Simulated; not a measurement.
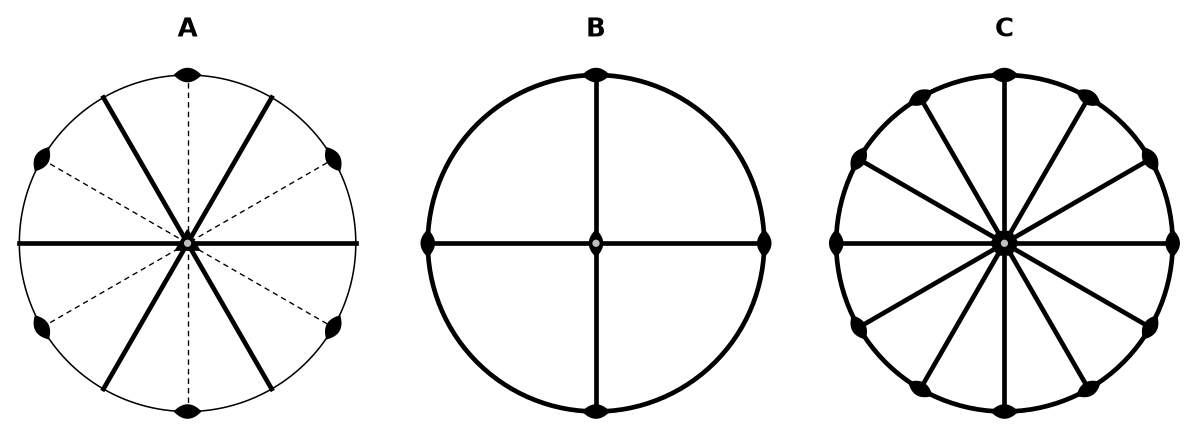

Stereographic projection: heavy lines are mirror planes (a heavy rim: a mirror in the plane of the page); lens, triangle, square and hexagon are 2-, 3-, 4- and 6-fold axes, a lens in an open square is −4, a triangle in an open hexagon −6; thin dashed diameters join the ends of axes that lie in the page; a small open circle marks inversion. Each shows the symmetry elements. The c axis points at the viewer. Computed from the symmetry of the structures below (computed or model cells, partly hypothetical).

Match each stereogram to its crystal.
1. Na2MgPb, No. 194, P6_3/mmc
2. Te, Cmcm (No. 63)
3. RbYS2, R-3m (No. 166, hexagonal axes)

Answer. A is 3 (point group -3m); B is 2 (point group mmm); C is 1 (point group 6/mmm).

Timing: 3 timed runs behind this (inputs of 2 to 16 atoms) took 3.7 s to 12 min of wall time each, on 1 to 4 threads (processor not recorded). The program was a development build.
